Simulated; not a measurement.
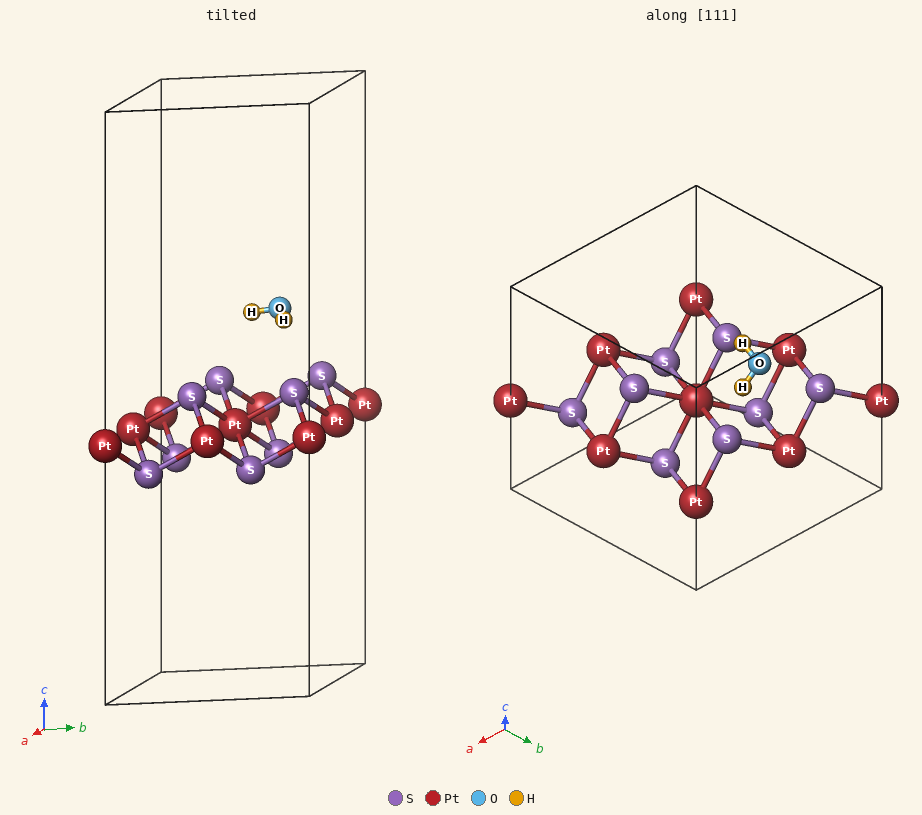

Structure drawing (ball-and-stick), viewed slightly off an axis and along [111]. One simulation cell is framed, with atoms on its boundary repeated. Finite groups of bonded atoms are drawn whole. Cell: a = 7.167 Å, b = 7.167 Å, c = 20.413 Å, α = 90.00°, β = 90.00°, γ = 120.00°.

Characterise what is shown.

- It has the composition H₂Pt₄S₈O.
- Cell content 2 H, 4 Pt, 8 S, 1 O; Z = 1.
- S is linked to three Pt in a trigonal pyramidal arrangement at about 2.4 Å. Pt is linked to six S in a distorted octahedral arrangement at about 2.4 Å. O bonds to two H in a bent arrangement at about 1.0 Å. About every H there is one O at about 1.0 Å.

The structure comes from a structure based on an entry of the Crystallography Open Database, from which, or from its relaxed cell, a slab was cut and an adsorbate added. The atoms were relaxed in a fixed cell with DFT PBE+D3(BJ), scalar-relativistic, plane waves, PAW, but for four held in place.

Run time: the PBE+D3(BJ) relaxation behind this (15 atoms in its input) took 9.7 min (wall time) on 2 threads of Arm Neoverse V1, with a peak memory of 1.3 GiB. The host was shared, so the time is rough. The program was a development build.
